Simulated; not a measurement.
# GaN: single-point calculation

GaN (P6₃mc, 16 atoms in the cell), computed with DFT PBE, scalar-relativistic, plane waves, PAW, no spin polarisation.

The structure derives from a Materials Project entry. It belongs to a series of runs on one base structure; here: the perfect crystal in a cell of 16 atoms. Figures and captions count atoms from 1; the log counts them from 0 in places.

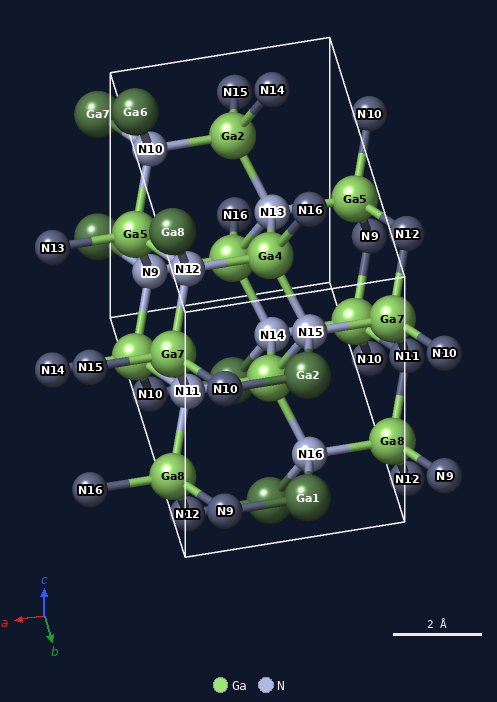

*The structure as given in the input (ball-and-stick view of the cell of the calculation, seen at an oblique angle; neighbours outside the cell are drawn fainter; atoms are numbered from 1 in the order of the input).*

Near neighbours in the crystal (not all of them lie inside the picture): Ga has 4 N at 1.97 to 1.98 Å; N has 4 Ga at 1.97 to 1.98 Å.

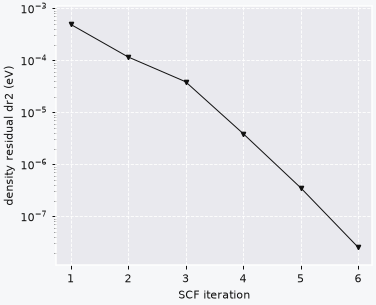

*Convergence of the self-consistent field: density residual dr2 against the SCF iteration.*

The residual falls at every step.

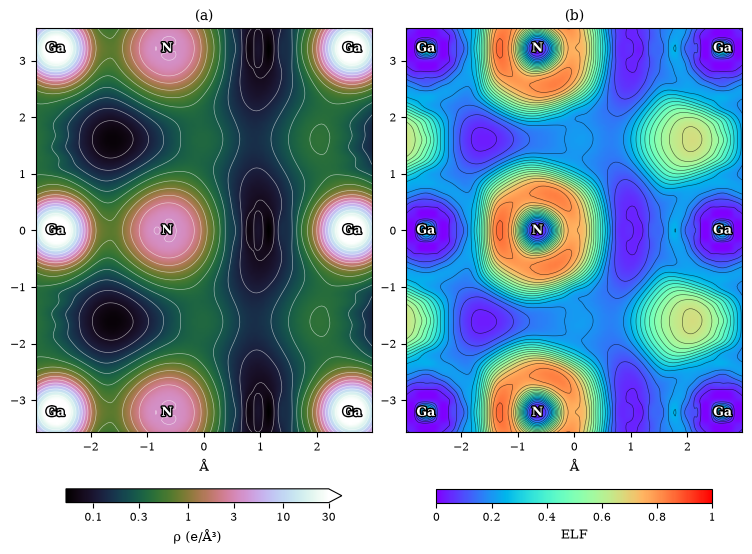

*(a) valence charge density (pseudo); (b) ELF on the (010) plane of the calculation cell.*

Atoms in the plane: Ga and N. Ga–N (1.98 Å): ρ at the midpoint is about 0.7 e/Å³; the ELF is about 0.45 at the midpoint. Away from the nuclei the density in this plane falls to 0.05 e/Å³ at its lowest. The plotted fields are those of the smooth pseudo-waves, so they aren't physical inside the PAW spheres.

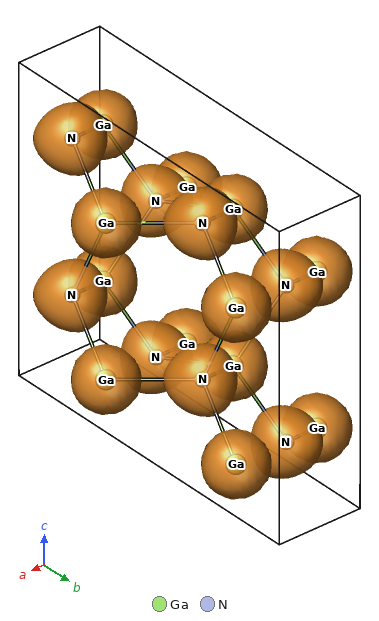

*Isosurface of the valence pseudo-density at 1 e/Å³ (orange), seen slightly off an axis. Sticks mark near contacts. The outline is the calculation cell.*

At this value the density breaks into separate islands; it holds about 70 % of the electrons treated as valence (semicore included). It is pinched off along the Ga–N (1.97 Å) contacts. On the grid the lowest density along these lines, outside the cores, is 0.7 e/Å³ (Ga–N, 1.97 Å).

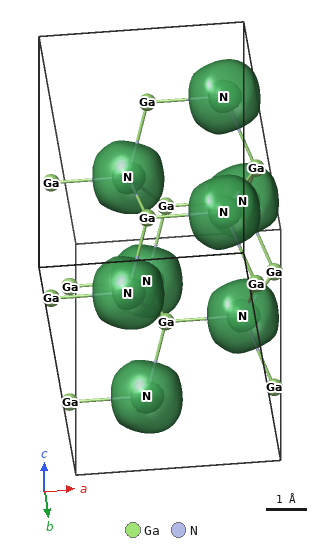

*Isosurface of the electron localisation function at 0.65 (green), seen at an oblique angle. Only the valence region is drawn (cores and ρ < 0.01 e/Å³ removed). Sticks mark near contacts. The outline is the calculation cell.*

Values along some short contacts: Ga–N (1.97 Å): the ELF is about 0.45 at the midpoint.

The input and output of the run follow.

The input:
```yaml
crystal:
  lattice:
    - [0.0, 0.0, 5.2431684049]
    - [3.2183708151, 5.5743817694, 0.0]
    - [-6.4367416303, 0.0, 0.0]
  atoms:
    - { symbol: Ga, position: [0.4991348624, 0.1666666667, 0.3333333333] }
    - { symbol: Ga, position: [0.4991348624, 0.1666666667, 0.8333333333] }
    - { symbol: Ga, position: [0.4991348624, 0.6666666667, 0.3333333333] }
    - { symbol: Ga, position: [0.4991348624, 0.6666666667, 0.8333333333] }
    - { symbol: Ga, position: [0.9991348624, 0.3333333333, 0.6666666667] }
    - { symbol: Ga, position: [0.9991348624, 0.3333333333, 0.1666666667] }
    - { symbol: Ga, position: [0.9991348624, 0.8333333333, 0.6666666667] }
    - { symbol: Ga, position: [0.9991348624, 0.8333333333, 0.1666666667] }
    - { symbol: "N", position: [0.8758651376, 0.1666666667, 0.3333333333] }
    - { symbol: "N", position: [0.8758651376, 0.1666666667, 0.8333333333] }
    - { symbol: "N", position: [0.8758651376, 0.6666666667, 0.3333333333] }
    - { symbol: "N", position: [0.8758651376, 0.6666666667, 0.8333333333] }
    - { symbol: "N", position: [0.3758651376, 0.3333333333, 0.6666666667] }
    - { symbol: "N", position: [0.3758651376, 0.3333333333, 0.1666666667] }
    - { symbol: "N", position: [0.3758651376, 0.8333333333, 0.6666666667] }
    - { symbol: "N", position: [0.3758651376, 0.8333333333, 0.1666666667] }
basis:
  ecutwfc: 420
  xc_grid: 2
kpoints:
  mp_grid: { grid: [3, 3, 3], shift: [0.0, 0.0, 0.0] }
hamiltonian:
  xc: pbe
scf:
  occupations: { method: gaussian, width: 0.01 }
output:
  forces: true
  stress: true
  eigenvalues: true
  write_density: true
  write_potential: true
  elf: true
  volumetric_format: npy
```

Launched with:
```bash
dft run input.yaml --threads 4 --pin off --max-ram 8192MiB --backend cpu --events-out ev --progress --plain --runs-dir out
```

What the program printed:
```
Engine: dft, x86_64-unknown-linux-gnu
Pseudopotentials: kind: paw
Pseudopotential: Ga, paw, valence charge 13, recommended cutoff 420 eV (normal), Ga.paw
Pseudopotential: N, paw, valence charge 5, recommended cutoff 420 eV (normal), N.paw
Functional definition: PBE
  parameter kappa = 0.804
  parameter beta = 0.06672455060314922
  exchange = pbe_x(kappa = kappa, mu = beta*pi^2/3)
  correlation = pbe_c(beta = beta)
Crystal: 16 atoms, lattice volume = 188.129 Å³
Basis set: ecut = 420 eV, 3713 PW (Γ), exchange–correlation on 72×90×90 points (8 copies of the dense FFT grid, shifted against one another)
Bands: 88, of which v1, the nominal top of the filled ones, is band 72 counted from 1 (71 counted from 0)
Symmetry: 48 space group operations
Space group: P63mc (ITA 186), of the structure as read, at distance tolerance 5.7e-5 Å
k-points: 6 of 27 (time reversal used)
Non-local potential: Ga, projectors of the file, l = 0: 2, l = 1: 2, l = 2: 3, l = 3: 1
Non-local potential: N, projectors of the file, l = 0: 2, l = 1: 2, l = 2: 1
PAW form: soft (Blöchl's): semilocal exchange-correlation on the pseudo side does not see the compensation charge
PAW one-centre angular grid: Ga, 590 points (default); XC on 64 Gauss nodes
PAW one-centre angular grid: N, 110 points (default); XC on 64 Gauss nodes
Initial density: superposition of atomic densities (neutral atoms: chi_scale 0, normalization atom), corrected by the library's trained network
Initial wavefunctions: pseudopotential atomic-orbital guess
Functional: x = pbe(κ = 0.804, μ = 0.2195149727645171), c = pbe(β = 0.06672455060314922)
SCF iter   1: F=—  HF=-33343.316946 eV  |F-HF|=—  |Δ(HF+E_count)|=         —  Δρ=7.36e-4  dr2=4.92e-4  ethr=1.77e-3  ⟨swp⟩=6.0  Hψ=1834  notcnv=0  defer=5
preconditioner: auto → Resta (q_TF=auto, 2.609 Å⁻¹)  ε∞=4.9  [insulator: Δε(μ)=1.703 eV  Ē_g=16.379 eV  σ=0.010 eV  W_gap=1.00  n_scr=58 (ndim 8)  ℏωp=32.5 eV  f_vac=0.010  D(μ)=0.00/eV (n_scr^D=0)  ε∞_Penn≈4.9]
SCF iter   2: F=—  HF=-33343.318306 eV  |F-HF|=—  |Δ(HF+E_count)|=   1.36e-3  Δρ=3.89e-4  dr2=1.16e-4  ethr=3.42e-7  ⟨swp⟩=3.0  Hψ=1108  notcnv=0  defer=51
SCF iter   3: F=—  HF=-33343.318724 eV  |F-HF|=—  |Δ(HF+E_count)|=   4.19e-4  Δρ=2.08e-4  dr2=3.87e-5  ethr=8.03e-8  ⟨swp⟩=2.0  Hψ=894  notcnv=0  defer=51
SCF iter   4: F=—  HF=-33343.318900 eV  |F-HF|=—  |Δ(HF+E_count)|=   1.76e-4  Δρ=4.95e-5  dr2=3.91e-6  ethr=2.69e-8  ⟨swp⟩=2.0  Hψ=922  notcnv=0  defer=51
SCF iter   5: F=—  HF=-33343.318908 eV  |F-HF|=—  |Δ(HF+E_count)|=   8.10e-6  Δρ=1.66e-5  dr2=3.56e-7  ethr=2.71e-9  ⟨swp⟩=2.0  Hψ=906  notcnv=0  defer=51
SCF iter   6: F=-33343.318909 eV  HF=-33343.318909 eV  |F-HF|=1.68e-8  |Δ(HF+E_count)|=   8.46e-7  Δρ=4.28e-6  dr2=2.55e-8  ethr=6.94e-11  ⟨swp⟩=12.7  Hψ=3526  notcnv=0
SCF 1 converged in 6 iterations: F = -33343.318909 eV  dr2 = 2.55e-8
  greatest PAW one-centre occupation: 0.995 electrons in one spin orbital (limit 2), on the Ga atom at site 3 (counted from 0), in its partial waves of l = 2
SCF converged after 6 iterations
Free energy (F): -33343.318909 eV
Harris-Foulkes:  -33343.318909 eV  (|F-HF|=1.68e-8)
Internal energy: -33343.318909 eV  (E = F + TS)
E sigma→0 (E₀):  -33343.318909 eV
Fermi energy:    10.119665 eV
--- Per-component energies (eV) ---
  E_band       = -96.151599
  E_kinetic    = 1968.902405
  E_local      = -15799.028541  (includes V_loc(G=0)·N_el)
  E_nonlocal   = 3794.742178
  E_hartree    = 7254.932918
  E_xc         = -1027.165103
  E_vxc        = -1068.847882  (∫ρ·V_xc dr)
  E_paw        = -16964.008446  (= ΣΔE_a)
  E_vpaw       = -3501.792178  (= ΣTr[D̂ρ^β])
  E_aug_tail   = 0.000629  (compensation charges beyond the density's cutoff)
  E_ewald      = -12571.694949
  E_smearing   = -0.000000  (= −TS)
  E_closure    = 0.000000  (closes the sum)
  Σ components = -33343.318909   (vs F -33343.318909, Δ=0.00e0)
--- Forces (eV/Å), atoms counted from 1 ---
  atom   1  Ga    -0.00000000    -0.00000000     0.00120696
  atom   2  Ga     0.00000000    -0.00000000     0.00120696
  atom   3  Ga     0.00000000    -0.00000000     0.00120696
  atom   4  Ga     0.00000000     0.00000000     0.00120696
  atom   5  Ga    -0.00000000     0.00000000     0.00120696
  atom   6  Ga     0.00000000     0.00000000     0.00120696
  atom   7  Ga     0.00000000     0.00000000     0.00120696
  atom   8  Ga    -0.00000000    -0.00000000     0.00120696
  atom   9  N      0.00000000     0.00000000    -0.00121923
  atom  10  N      0.00000000     0.00000000    -0.00121923
  atom  11  N      0.00000000    -0.00000000    -0.00121923
  atom  12  N      0.00000000    -0.00000000    -0.00121923
  atom  13  N     -0.00000000     0.00000000    -0.00121923
  atom  14  N     -0.00000000     0.00000000    -0.00121923
  atom  15  N     -0.00000000    -0.00000000    -0.00121923
  atom  16  N     -0.00000000     0.00000000    -0.00121923
  max |Σ_I F_I| component: 9.82e-5 eV/Å
--- Stress (GPa, compression-positive) ---
       -0.023791       0.000000       0.000000
       -0.000000      -0.023791      -0.000000
        0.000000       0.000000      -0.063317
  P = ⅓ Tr σ = -0.0370 GPa (-0.370 kbar)
--- Band table (eV; the first three rows and the last of 6) ---
  k-point 0: bands = ["-6.4691", "-5.6747", "-5.6747", "-5.6747", "-5.6683", "-5.5289", "-5.5289", "-5.5289", "-4.2031", "-4.1891", "-4.1891", "-4.1423", "-4.1423", "-4.1423", "-4.1339", "-4.1339", "-4.1220", "-4.1220", "-4.1220", "-4.0330", "-4.0330", "-4.0330", "-3.9950", "-3.9950", "-3.9950", "-3.9609", "-3.9609", "-3.9561", "-3.9561", "-3.9561", "-3.9478", "-3.9478", "-3.9478", "-3.8789", "-3.8789", "-3.8789", "-3.8715", "-3.8715", "-3.8476", "-3.8476", "-3.8476", "-2.7147", "-2.7147", "-2.7147", "-2.6153", "-2.1746", "-2.1746", "-2.1746", "2.4028", "2.9529", "2.9529", "2.9529", "4.0753", "4.0753", "4.0753", "5.1983", "5.1983", "5.1983", "6.6269", "6.6269", "6.6269", "7.1504", "7.1504", "7.1504", "8.2692", "8.2692", "8.3024", "8.3024", "8.3024", "9.2292", "9.2652", "9.2652", "10.9740", "13.3298", "14.2474", "14.2474", "14.2474", "14.6369", "14.6369", "14.6369", "15.2425", "15.2425", "15.2425", "17.6127", "17.6127", "17.6127", "18.2854", "18.9974"]
  k-point 1: bands = ["-6.2340", "-5.8230", "-5.6629", "-5.6629", "-5.6160", "-5.5474", "-5.5328", "-5.5328", "-4.1751", "-4.1633", "-4.1633", "-4.1575", "-4.1403", "-4.1241", "-4.1118", "-4.0890", "-4.0890", "-4.0873", "-4.0776", "-4.0471", "-4.0081", "-4.0081", "-3.9965", "-3.9951", "-3.9951", "-3.9941", "-3.9801", "-3.9774", "-3.9774", "-3.9650", "-3.9603", "-3.9603", "-3.9597", "-3.9190", "-3.9034", "-3.9018", "-3.9018", "-3.8720", "-3.8720", "-3.8665", "-3.8562", "-3.5095", "-2.8623", "-2.8623", "-2.4355", "-2.0801", "-1.9904", "-1.9904", "2.7739", "3.3813", "3.3813", "3.4397", "4.2976", "4.2976", "4.5369", "5.2095", "5.2095", "5.4166", "5.7702", "5.7702", "6.6199", "6.9768", "7.3456", "7.3456", "7.5295", "7.5435", "7.5435", "7.7802", "8.0551", "8.5416", "8.9557", "9.0308", "12.5196", "13.9751", "14.6026", "14.8434", "15.0640", "15.0640", "15.3931", "15.3931", "15.8996", "15.8996", "15.9012", "17.2939", "17.3926", "17.3926", "17.5019", "18.0475"]
  k-point 2: bands = ["-5.9122", "-5.9122", "-5.9122", "-5.5608", "-5.5608", "-5.5605", "-5.5605", "-5.5605", "-4.1894", "-4.1455", "-4.1455", "-4.1455", "-4.1245", "-4.1245", "-4.1245", "-4.0632", "-4.0632", "-4.0632", "-4.0384", "-4.0384", "-4.0384", "-4.0012", "-4.0012", "-3.9970", "-3.9970", "-3.9970", "-3.9881", "-3.9738", "-3.9738", "-3.9427", "-3.9427", "-3.9427", "-3.9317", "-3.9317", "-3.9317", "-3.9312", "-3.8892", "-3.8863", "-3.8863", "-3.8863", "-3.6988", "-3.6988", "-3.6988", "-2.1909", "-2.1909", "-2.1477", "-2.1477", "-2.1477", "3.3749", "3.3749", "3.3749", "4.0109", "4.0109", "4.1798", "5.3436", "5.3436", "5.3436", "5.6478", "5.6478", "5.6478", "6.3956", "6.3956", "6.6408", "6.9256", "6.9256", "6.9256", "8.2764", "8.2764", "8.2764", "8.4069", "8.4069", "8.4069", "13.9956", "13.9956", "13.9956", "14.4441", "15.9359", "15.9359", "15.9359", "16.4671", "16.4671", "16.4671", "16.7944", "16.7944", "16.7944", "16.7995", "16.7995", "17.5621"]
  k-point 5: bands = ["-5.7655", "-5.7655", "-5.7655", "-5.5914", "-5.5914", "-5.5914", "-5.5299", "-5.5299", "-4.1276", "-4.1266", "-4.1266", "-4.1266", "-4.1150", "-4.1150", "-4.1150", "-4.0852", "-4.0852", "-4.0852", "-4.0694", "-4.0694", "-4.0694", "-4.0650", "-4.0650", "-4.0109", "-3.9814", "-3.9814", "-3.9814", "-3.9807", "-3.9807", "-3.9807", "-3.9375", "-3.9330", "-3.9268", "-3.9268", "-3.9058", "-3.9058", "-3.9058", "-3.8956", "-3.8956", "-3.8956", "-3.4891", "-3.4891", "-3.4891", "-2.7629", "-2.7629", "-2.7629", "-2.1844", "-2.1844", "3.3881", "3.3881", "3.9805", "3.9805", "3.9805", "4.6749", "5.0588", "5.0588", "5.0588", "5.8633", "6.3820", "6.3820", "6.3820", "7.0032", "7.0032", "7.0032", "7.5026", "7.5026", "7.7958", "7.7958", "7.7958", "8.1894", "8.1894", "8.1894", "14.1917", "14.1917", "14.1917", "15.4929", "15.4929", "15.4929", "15.6077", "15.8674", "15.8674", "16.4504", "16.4504", "16.4504", "16.9426", "16.9426", "16.9426", "17.1575"]
```

Summary:

```csv
quantity,value
outcome,converged
space group (tolerance 0.01 Å),P6₃mc (186)
electrons treated,144
free energy,−33343.3189 eV
Fermi energy,10.120 eV
gap on the k-point mesh,1.71 eV
pressure,−0.04 GPa
largest force (length of the vector),0.001 eV/Å
hardware,"4 threads of AMD EPYC (Zen 3), 189 GiB of memory available, shared host"
wall time,7.7 s (CPU time 26 s)
peak memory,0.65 GiB
```
